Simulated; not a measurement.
Take the following structure.

```yaml
crystal:
  lattice:
    - [3.45284, 0.00000, 0.00000]
    - [0.00000, 3.45284, 0.00000]
    - [0.00000, 0.00000, 3.45284]
  atoms:
    - { symbol: Yb, position: [0.50000, 0.50000, 0.50000] }
    - { symbol: Pd, position: [0.00000, 0.00000, 0.00000] }
```

**Characterise the structure given above.**

The material is YbPd. The atoms follow space group Pm-3m (No. 221); the Bravais lattice is primitive cubic. The arrangement is known as caesium chloride (CsCl, B2) type. It has 2 atoms to the cell (1 Yb, 1 Pd). The neighbours of Yb are eight Pd in a cubic arrangement at 2.99 Å. Each Pd has eight Yb in a cubic arrangement at 2.99 Å. The bonds build a three-dimensional framework.

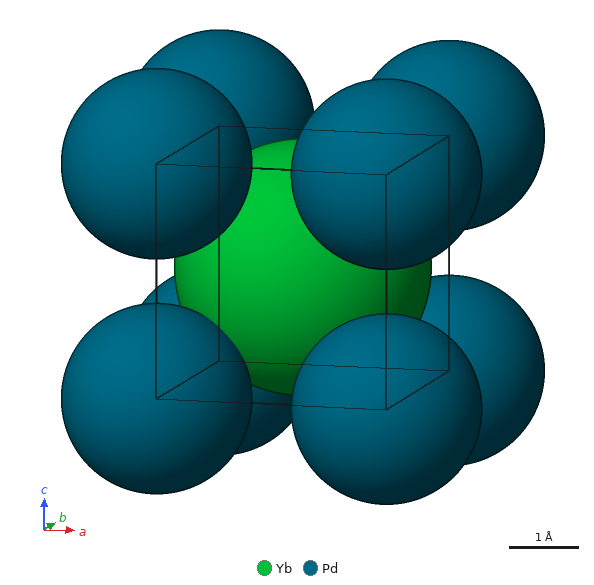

This space-filling model is shown slightly off an axis. The conventional unit cell is outlined; an atom on or near a face, edge or corner is repeated at each equivalent position. Colours: ytterbium green, palladium blue.

Starting structure: a structure listed in the Materials Project. Earlier steps of the study may have refined or changed the cell and positions. It was run through an electronic-structure code as a DFT input.

At this level of theory the cell isn't at rest (stretched, at -5 GPa), so its distances can differ from those at equilibrium, the more so the softer the solid.

The run behind this (2 atoms in its input) took 3.9 min on one thread (processor not recorded). The command was `dft run input.yaml --threads 1 --pin off --max-ram 3072MiB --backend cpu --events-out ev --progress --plain --runs-dir out`. The program was a development build.
